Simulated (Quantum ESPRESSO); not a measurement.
**LiBr: band-structure run**

LiBr (2 atoms in the cell), computed with Kohn-Sham DFT of a periodic cell, r2SCAN, SG15 PBE 1.2, no spin polarisation (Quantum ESPRESSO 7.5).

The structure derives from an entry of the Crystallography Open Database.

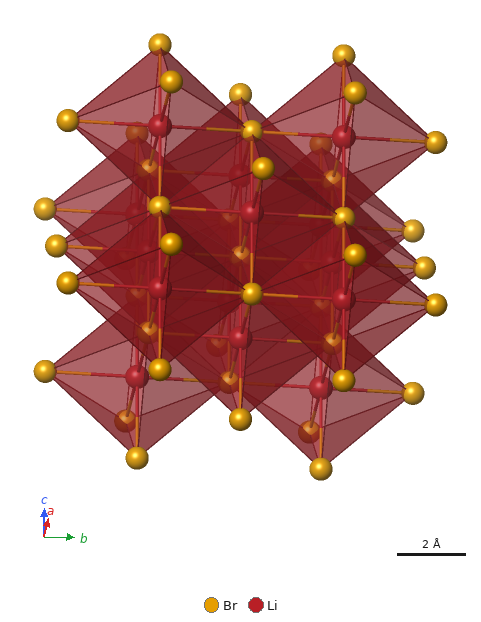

The structure as given in the input (polyhedral view of the cell 4 times as large as that of the calculation, set on its symmetry axes, seen at an oblique angle; polyhedra are completed across the faces of the cell). An atom can appear more than once, as a periodic image.

**Input**
```
&CONTROL
  calculation = 'scf'
  prefix = 'pwscf'
  outdir = './tmp'
  pseudo_dir = './pseudo'
  tprnfor = .true.
  tstress = .true.
  disk_io = 'low'
/
&SYSTEM
  ibrav = 0
  nat = 2
  ntyp = 2
  ecutwfc = 70
  nbnd = 10
  input_dft = 'r2scan'
  occupations = 'smearing'
  smearing = 'fd'
  degauss = 0.00367493
  nosym = .true.
/
&ELECTRONS
  conv_thr = 1d-08
  electron_maxstep = 120
  mixing_beta = 0.5
/
ATOMIC_SPECIES
Br    79.9040 Br_ONCV_PBE-1.2.upf
Li     6.9400 Li_ONCV_PBE-1.2.upf
CELL_PARAMETERS angstrom
   0.0000000000    2.7506500000    2.7506500000
   2.7506500000    0.0000000000    2.7506500000
   2.7506500000    2.7506500000    0.0000000000
ATOMIC_POSITIONS crystal
Br     0.5000000000    0.5000000000    0.5000000000
Li     0.0000000000    0.0000000000    0.0000000000
K_POINTS automatic
6 6 6 0 0 0
```

**File bands.in**
```
&CONTROL
  calculation = 'bands'
  prefix = 'pwscf'
  outdir = './tmp'
  pseudo_dir = './pseudo'
  disk_io = 'low'
  verbosity = 'high'
/
&SYSTEM
  ibrav = 0
  nat = 2
  ntyp = 2
  ecutwfc = 70
  nbnd = 10
  input_dft = 'r2scan'
  occupations = 'smearing'
  smearing = 'fd'
  degauss = 0.00367493
  nosym = .true.
/
&ELECTRONS
  conv_thr = 1d-08
  electron_maxstep = 120
  mixing_beta = 0.5
  diago_full_acc = .true.
  startingwfc = 'random'
/
ATOMIC_SPECIES
Br    79.9040 Br_ONCV_PBE-1.2.upf
Li     6.9400 Li_ONCV_PBE-1.2.upf
CELL_PARAMETERS angstrom
   0.0000000000    2.7506500000    2.7506500000
   2.7506500000    0.0000000000    2.7506500000
   2.7506500000    2.7506500000    0.0000000000
ATOMIC_POSITIONS crystal
Br     0.5000000000    0.5000000000    0.5000000000
Li     0.0000000000    0.0000000000    0.0000000000
K_POINTS crystal
60
 0.0000000000  0.0000000000  0.0000000000 1
 0.0625000000  0.0000000000  0.0625000000 1
 0.1250000000  0.0000000000  0.1250000000 1
 0.1875000000  0.0000000000  0.1875000000 1
 0.2500000000  0.0000000000  0.2500000000 1
 0.3125000000  0.0000000000  0.3125000000 1
 0.3750000000  0.0000000000  0.3750000000 1
 0.4375000000  0.0000000000  0.4375000000 1
 0.5000000000  0.0000000000  0.5000000000 1
 0.5000000000  0.0625000000  0.5625000000 1
 0.5000000000  0.1250000000  0.6250000000 1
 0.5000000000  0.1875000000  0.6875000000 1
 0.5000000000  0.2500000000  0.7500000000 1
 0.4375000000  0.3125000000  0.7500000000 1
 0.3750000000  0.3750000000  0.7500000000 1
 0.3375000000  0.3375000000  0.6750000000 1
 0.3000000000  0.3000000000  0.6000000000 1
 0.2625000000  0.2625000000  0.5250000000 1
 0.2250000000  0.2250000000  0.4500000000 1
 0.1875000000  0.1875000000  0.3750000000 1
 0.1500000000  0.1500000000  0.3000000000 1
 0.1125000000  0.1125000000  0.2250000000 1
 0.0750000000  0.0750000000  0.1500000000 1
 0.0375000000  0.0375000000  0.0750000000 1
 0.0000000000  0.0000000000  0.0000000000 1
 0.0625000000  0.0625000000  0.0625000000 1
 0.1250000000  0.1250000000  0.1250000000 1
 0.1875000000  0.1875000000  0.1875000000 1
 0.2500000000  0.2500000000  0.2500000000 1
 0.3125000000  0.3125000000  0.3125000000 1
 0.3750000000  0.3750000000  0.3750000000 1
 0.4375000000  0.4375000000  0.4375000000 1
 0.5000000000  0.5000000000  0.5000000000 1
 0.5250000000  0.4500000000  0.5250000000 1
 0.5500000000  0.4000000000  0.5500000000 1
 0.5750000000  0.3500000000  0.5750000000 1
 0.6000000000  0.3000000000  0.6000000000 1
 0.6250000000  0.2500000000  0.6250000000 1
 0.5833333333  0.2500000000  0.6666666667 1
 0.5416666667  0.2500000000  0.7083333333 1
 0.5000000000  0.2500000000  0.7500000000 1
 0.5000000000  0.2857142857  0.7142857143 1
 0.5000000000  0.3214285714  0.6785714286 1
 0.5000000000  0.3571428571  0.6428571429 1
 0.5000000000  0.3928571429  0.6071428571 1
 0.5000000000  0.4285714286  0.5714285714 1
 0.5000000000  0.4642857143  0.5357142857 1
 0.5000000000  0.5000000000  0.5000000000 1
 0.4821428571  0.4821428571  0.5357142857 1
 0.4642857143  0.4642857143  0.5714285714 1
 0.4464285714  0.4464285714  0.6071428571 1
 0.4285714286  0.4285714286  0.6428571429 1
 0.4107142857  0.4107142857  0.6785714286 1
 0.3928571429  0.3928571429  0.7142857143 1
 0.3750000000  0.3750000000  0.7500000000 1
 0.6250000000  0.2500000000  0.6250000000 1
 0.5937500000  0.1875000000  0.5937500000 1
 0.5625000000  0.1250000000  0.5625000000 1
 0.5312500000  0.0625000000  0.5312500000 1
 0.5000000000  0.0000000000  0.5000000000 1
```

Run on 2 threads of Intel Xeon @ 2.50GHz (Skylake/Cascade Lake), 96 GiB of memory available, shared host.

Launched with:
```bash
OMP_NUM_THREADS=1 mpirun -n 2 pw.x -nk 2 -in pw.in > pw.out
OMP_NUM_THREADS=1 mpirun -n 2 pw.x -nk 2 -in bands.in > bands.out
```

**Output**
```
This program is part of the open-source Quantum ESPRESSO suite
     for quantum simulation of materials; please cite
         "P. Giannozzi et al., J. Phys.:Condens. Matter 21 395502 (2009);
         "P. Giannozzi et al., J. Phys.:Condens. Matter 29 465901 (2017);
         "P. Giannozzi et al., J. Chem. Phys. 152 154105 (2020);
          URL
     in publications or presentations arising from this work. More details at

     IMPORTANT: XC functional enforced from input :
     Exchange-correlation= R2SCAN
                           (   0   0   0   0   0 497 498)
     Any further DFT definition will be discarded
     Please, verify this is what you really want

     K-points division:     npool     =       2
     Subspace diagonalization in iterative solution of the eigenvalue problem:
     a serial algorithm will be used

     G-vector sticks info
     --------------------
     sticks:   dense  smooth     PW     G-vecs:    dense   smooth      PW
     Sum        1039    1039    313                22219    22219    3719

     Using Slab Decomposition

     bravais-lattice index     =            0
     lattice parameter (alat)  =       7.3510  a.u.
     unit-cell volume          =     280.8876 (a.u.)^3
     number of atoms/cell      =            2
     number of atomic types    =            2
     number of electrons       =        10.00
     number of Kohn-Sham states=           10
     kinetic-energy cutoff     =      70.0000  Ry
     charge density cutoff     =     280.0000  Ry
     scf convergence threshold =      1.0E-08
     mixing beta               =       0.5000
     number of iterations used =            8  plain     mixing
     Exchange-correlation= R2SCAN
                           (   0   0   0   0   0 497 498)

     celldm(1)=   7.351047  celldm(2)=   0.000000  celldm(3)=   0.000000
     celldm(4)=   0.000000  celldm(5)=   0.000000  celldm(6)=   0.000000

     crystal axes: (cart. coord. in units of alat)
               a(1) = (   0.000000   0.707107   0.707107 )
               a(2) = (   0.707107   0.000000   0.707107 )
               a(3) = (   0.707107   0.707107   0.000000 )

     reciprocal axes: (cart. coord. in units 2 pi/alat)
               b(1) = ( -0.707107  0.707107  0.707107 )
               b(2) = (  0.707107 -0.707107  0.707107 )
               b(3) = (  0.707107  0.707107 -0.707107 )

     PseudoPot. # 1 for Br read from file:
     Br_ONCV_PBE-1.2.upf
     Pseudo is Norm-conserving, Zval =  7.0
     Generated using ONCVPSP code by D. R. Hamann
     Using radial grid of  602 points,  6 beta functions with:
                l(1) =   0
                l(2) =   0
                l(3) =   1
                l(4) =   1
                l(5) =   2
                l(6) =   2

     PseudoPot. # 2 for Li read from file:
     Li_ONCV_PBE-1.2.upf
     Pseudo is Norm-conserving, Zval =  3.0
     Generated using ONCVPSP code by D. R. Hamann
     Using radial grid of  602 points,  4 beta functions with:
                l(1) =   0
                l(2) =   0
                l(3) =   1
                l(4) =   1

     atomic species   valence    mass     pseudopotential
     Br                7.00    79.90400     Br( 1.00)
     Li                3.00     6.94000     Li( 1.00)

     No symmetry found

   Cartesian axes

     site n.     atom                  positions (alat units)
         1        Br     tau(   1) = (   0.7071068   0.7071068   0.7071068  )
         2        Li     tau(   2) = (   0.0000000   0.0000000   0.0000000  )

     number of k points=   112  Fermi-Dirac smearing, width (Ry)=  0.0037

     Number of k-points >= 100: set verbosity='high' to print them.

     Dense  grid:    22219 G-vectors     FFT dimensions: (  40,  40,  40)

     WARNING: libxc functional with ID  497 depends
      on external parameters: check the user_guide of
      QE if you need to modify them or to check their
      default values.

     WARNING: libxc functional with ID  498 depends
      on external parameters: check the user_guide of
      QE if you need to modify them or to check their
      default values.

     Initial potential from superposition of free atoms

     starting charge       9.8774, renormalised to      10.0000
     Starting wfcs are random

     Self-consistent Calculation

     iteration #  1     ecut=    70.00 Ry     beta= 0.50
     Davidson diagonalization with overlap
     ethr =  1.00E-02,  avg # of iterations =  9.8

     total energy              =     -41.44814398 Ry
     estimated scf accuracy    <      17.33904398 Ry

     iteration #  2     ecut=    70.00 Ry     beta= 0.50
     Davidson diagonalization with overlap
     ethr =  1.00E-02,  avg # of iterations =  1.0

     total energy              =     -41.51886649 Ry
     estimated scf accuracy    <       4.19967308 Ry

     iteration #  3     ecut=    70.00 Ry     beta= 0.50
     Davidson diagonalization with overlap
     ethr =  1.00E-02,  avg # of iterations =  1.0

     total energy              =     -41.52477787 Ry
     estimated scf accuracy    <       0.00175696 Ry

     iteration #  4     ecut=    70.00 Ry     beta= 0.50
     Davidson diagonalization with overlap
     ethr =  1.76E-05,  avg # of iterations =  8.6

     total energy              =     -41.52951874 Ry
     estimated scf accuracy    <       0.00429712 Ry

     iteration #  5     ecut=    70.00 Ry     beta= 0.50
     Davidson diagonalization with overlap
     ethr =  1.76E-05,  avg # of iterations =  1.3

     total energy              =     -41.52938465 Ry
     estimated scf accuracy    <       0.00098360 Ry

     iteration #  6     ecut=    70.00 Ry     beta= 0.50
     Davidson diagonalization with overlap
     ethr =  9.84E-06,  avg # of iterations =  1.0

     total energy              =     -41.52949798 Ry
     estimated scf accuracy    <       0.00100503 Ry

     iteration #  7     ecut=    70.00 Ry     beta= 0.50
     Davidson diagonalization with overlap
     ethr =  9.84E-06,  avg # of iterations =  1.0

     total energy              =     -41.52951497 Ry
     estimated scf accuracy    <       0.00041840 Ry

     iteration #  8     ecut=    70.00 Ry     beta= 0.50
     Davidson diagonalization with overlap
     ethr =  4.18E-06,  avg # of iterations =  1.2

     total energy              =     -41.52952257 Ry
     estimated scf accuracy    <       0.00017375 Ry

     iteration #  9     ecut=    70.00 Ry     beta= 0.50
     Davidson diagonalization with overlap
     ethr =  1.74E-06,  avg # of iterations =  1.7

     total energy              =     -41.52952961 Ry
     estimated scf accuracy    <       0.00008749 Ry

     iteration # 10     ecut=    70.00 Ry     beta= 0.50
     Davidson diagonalization with overlap
     ethr =  8.75E-07,  avg # of iterations =  2.0

     total energy              =     -41.52953471 Ry
     estimated scf accuracy    <       0.00000059 Ry

     iteration # 11     ecut=    70.00 Ry     beta= 0.50
     Davidson diagonalization with overlap
     ethr =  5.87E-09,  avg # of iterations =  5.7

     total energy              =     -41.52953654 Ry
     estimated scf accuracy    <       0.00000219 Ry

     iteration # 12     ecut=    70.00 Ry     beta= 0.50
     Davidson diagonalization with overlap
     ethr =  5.87E-09,  avg # of iterations =  1.9

     total energy              =     -41.52953703 Ry
     estimated scf accuracy    <       0.00000126 Ry

     iteration # 13     ecut=    70.00 Ry     beta= 0.50
     Davidson diagonalization with overlap
     ethr =  5.87E-09,  avg # of iterations =  2.0

     total energy              =     -41.52953711 Ry
     estimated scf accuracy    <       0.00000008 Ry

     iteration # 14     ecut=    70.00 Ry     beta= 0.50
     Davidson diagonalization with overlap
     ethr =  7.84E-10,  avg # of iterations =  4.0

     total energy              =     -41.52953710 Ry
     estimated scf accuracy    <       0.00000005 Ry

     iteration # 15     ecut=    70.00 Ry     beta= 0.50
     Davidson diagonalization with overlap
     ethr =  4.52E-10,  avg # of iterations =  2.0

     total energy              =     -41.52953712 Ry
     estimated scf accuracy    <       0.00000011 Ry

     iteration # 16     ecut=    70.00 Ry     beta= 0.50
     Davidson diagonalization with overlap
     ethr =  4.52E-10,  avg # of iterations =  1.9

     End of self-consistent calculation

     Number of k-points >= 100: set verbosity='high' to print the bands.

     the Fermi energy is     5.7445 ev

!    total energy              =     -41.52953712 Ry
     estimated scf accuracy    <          5.1E-10 Ry
     smearing contrib. (-TS)   =      -0.00000000 Ry
     internal energy E=F+TS    =     -41.52953712 Ry

     The total energy is F=E-TS. E is the sum of the following terms:
     one-electron contribution =      -9.36986393 Ry
     hartree contribution      =       6.47696363 Ry
     xc contribution           =      -8.65469467 Ry
     ewald contribution        =     -29.98194216 Ry

     convergence has been achieved in  16 iterations

     Forces acting on atoms (cartesian axes, Ry/au):

     atom    1 type  1   force =    -0.00000075   -0.00000029   -0.00000048
     atom    2 type  2   force =     0.00000075    0.00000029    0.00000048

     Total force =     0.000001     Total SCF correction =     0.000001
     SCF correction compared to forces is large: reduce conv_thr to get better values

     Computing stress (Cartesian axis) and pressure

          total   stress  (Ry/bohr**3)                   (kbar)     P=       -0.82
  -0.00000557   0.00000000   0.00000000           -0.82        0.00        0.00
   0.00000000  -0.00000557  -0.00000000            0.00       -0.82       -0.00
   0.00000000  -0.00000000  -0.00000557            0.00       -0.00       -0.82

=------------------------------------------------------------------------------=
   JOB DONE.
=------------------------------------------------------------------------------=
```

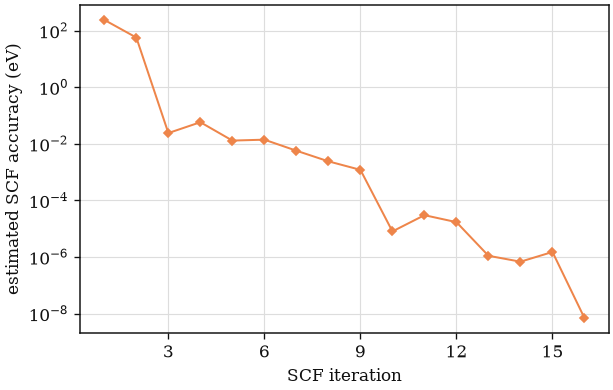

Convergence of the self-consistent field: estimated SCF accuracy against the iteration. The field takes 16 iterations in all.

**Key numbers**

- outcome: converged
- space group (tolerance 0.01 Å): Fm-3m (225)
- electrons treated: 10
- free energy: −565.0381 eV
- Fermi energy: 5.745 eV
- gap on the k-point mesh: 5.69 eV
- gap on the band path: 5.68 eV
- pressure: −0.08 GPa
- largest force (length of the vector): under 0.001 eV/Å
- wall time: 3.5 min (CPU time 6.9 min)
- peak memory: 0.2 GiB

**Notes**

Further notes kept with the run: potentials made for another functional. Notes on the run: SCF correction compared to forces is large. Points of doubt noted for this run: potentials made for another functional.
